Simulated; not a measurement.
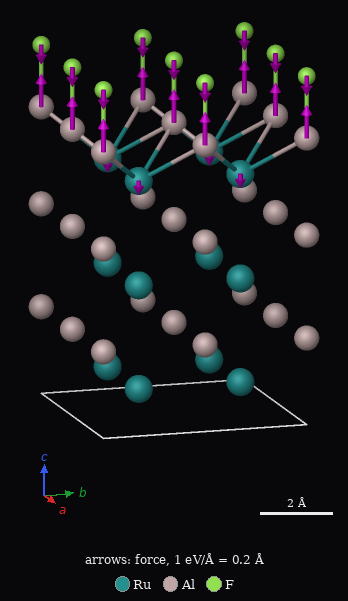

Starting geometry of a slab of composition Al$_{3}$Ru$_{3}$F (cut from the Pm-3m phase) with the computed forces as purple arrows. The picture is a ball-and-stick view of the 2 × 2 repeat of the cell, outlined in the plane, without the vacuum, seen slightly off an axis.

Case: F put at a top Al site. The slab is the (1 0 0) face of AlRu with F on it. 3 atoms are held fixed.

All numbers below come from an electronic-structure code, DFT PBEsol, scalar-relativistic, plane waves, PAW.

Input file:
```yaml
crystal:
  lattice:
    - [2.9764078229, 0.0, 0.0]
    - [0.0, 2.9764078229, 0.0]
    - [0.0, 0.0, 26.4410195574]
  atoms:
    - { symbol: Ru, position: [0.5, 0.5, 0.3214702059] }
    - { symbol: Al, position: [0.0, 0.0, 0.3777541139] }
    - { symbol: Ru, position: [0.5, 0.5, 0.4340380218] }
    - { symbol: Al, position: [0.0, 0.0, 0.4895652455] }
    - { symbol: Ru, position: [0.5, 0.5, 0.5475026912] }
    - { symbol: Al, position: [0.0, 0.0, 0.5949893058] }
    - { symbol: F, position: [0.0, 0.0, 0.6623089489] }
basis:
  ecutwfc: 420
kpoints:
  mp_grid: { grid: [10, 10, 1] }
hamiltonian:
  xc: pbesol
scf:
  occupations: { method: gaussian, width: 0.1 }
output:
  forces: true
  eigenvalues: true
  write_density: true
  write_potential: true
  elf: true
  volumetric_format: npy
relax:
  adjacent_minimum: "off"
  f_tol: 0.03
  max_steps: 70
  constraints: [{ sites: [0, 1, 2] }]
efield:
  axis: 3
  dipole_correction: true
  ramp_width: 0.04
```

Command:
```bash
dft run input.yaml --threads 1 --pin off --max-ram 2560MiB --backend cpu --events-out ev --progress --plain --runs-dir out
```

What follows when this structure is relaxed?

It isn't relaxed: the largest force vector, on Al6, is 4.76 eV/Å. The final displacements follow the starting forces only in part (cosine between the two patterns 0.70). The energy falls by 0.481 eV per cell of the calculation in 4 geometry steps. The largest force component left free by the constraints goes from 4.8 to 0.0039 eV/Å. The atom that moves furthest is Al6 (0.20 Å along the normal (+c)). Largest moves by element: Al 0.20 Å, F 0.06 Å, Ru 0.05 Å. The cell doesn't change. Among the contacts that change: Al6–F7 1.780 → 1.636 Å, Ru5–Al6 2.451 → 2.590 Å, Al4–Ru5 2.603 → 2.564 Å, Ru3–Al4 2.566 → 2.576 Å. Bond angles that change, for instance: Ru5–Al6–Ru5 118.4° → 108.7°, Al6–Ru5–Al6 118.4° → 108.7°, Ru5–Al6–F7 120.8° → 125.6°.

Limits of the set-up: the periodic images lie only 3.0 Å apart, so the values are limited by the cell's size.

Cost: the PBEsol relaxation behind this (7 atoms in its input) took 1.9 min of wall time on one thread of Arm Neoverse V1, with a peak memory of 0.48 GiB. The host was shared, and the program was a development build.
